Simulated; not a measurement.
Input file:

```
crystal:
  lattice:
    - [4.4276204, 0.0, 0.0]
    - [0.0, 4.4276204, 0.0]
    - [-2.2138102, -2.2138102, 4.95485049]
  atoms:
    - { symbol: Sr, position: [0.99907189, 0.99907189, 0.99814378] }
    - { symbol: Si, position: [0.3785386, 0.3785386, 0.7570772] }
    - { symbol: Si, position: [0.75582734, 0.25582734, 0.51165468] }
    - { symbol: Si, position: [0.25582734, 0.75582734, 0.51165468] }
    - { symbol: Au, position: [0.63323584, 0.63323584, 0.26647168] }
basis:
  ecutwfc: 500
  fft_grid_basis: typed
kpoints:
  mp_grid: { grid: [8, 8, 8] }
hamiltonian:
  xc: r2scan
scf:
  occupations: { method: gaussian, width: 0.05 }
output:
  forces: true
  stress: true
  eigenvalues: true
  bader: true
  write_density: true
  volumetric_format: npy
  elf: true
```

Run with:

```sh
dft run input.yaml --threads 2 --pin off --max-ram 4096MiB --backend cpu --events-out ev --progress --plain --runs-dir out
```

The picture shows the conventional cell (a = 4.43 Å, b = 4.43 Å, c = 9.91 Å, α = 90.00°, β = 90.00°, γ = 90.00°).

Space group I4mm. The cell comes from a database of computed structures, not from a measurement.

Computed with DFT r2SCAN, scalar-relativistic, plane waves, PAW.

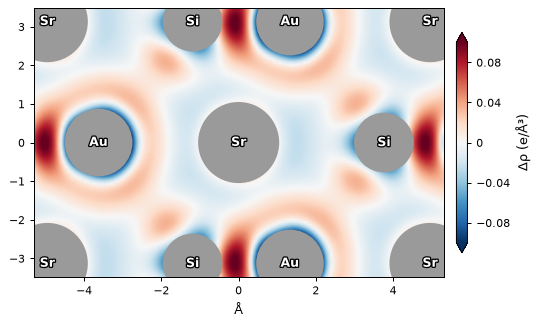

SrSi₃Au. Deformation density (self-consistent density less superposed neutral spherical atoms): a map on the (11̄0) plane of the conventional cell, with grey discs over the atomic cores. Cores are masked to 1.0 Å (Sr), 0.8 Å (Si) and 0.9 Å (Au).

Core electrons are frozen (PAW), so the fields are smoothed inside the atomic spheres.

> Read the map: where is density gained and where lost?

Au–Si (2.52 Å): Δρ is +0.09 e/Å³ at the midpoint, with a peak of 0.1 e/Å³ 1.1 Å from Si: bond charge of a polar bond. Si–Si (2.53 Å): Δρ is +0.1 e/Å³ at the midpoint, where it peaks: a build-up of bond charge (this contact isn't in the plane drawn). Si–Sr (3.27 Å): Δρ is −0.014 e/Å³ at the midpoint, so little or no bond charge builds up halfway. Au–Sr (3.40 Å): Δρ is +0.010 e/Å³ at the midpoint. Over the whole cell, outside the masked cores, the largest gain, 0.1 e/Å³, lies 1.2 Å from a silicon nucleus, and the largest loss lies at the edge of the masked core of Au. The rearranged charge, half the integral of |Δρ|, is about 0.23 e an atom. Bader charges: Sr +1.41, Si −0.18 to +0.05 and Au −1.34 e. Among metals such charges hang on how the charge between the atoms is shared out.

Run time: 50 s on 2 threads of Arm Neoverse V1, with other jobs on the host, peak memory 0.61 GiB.
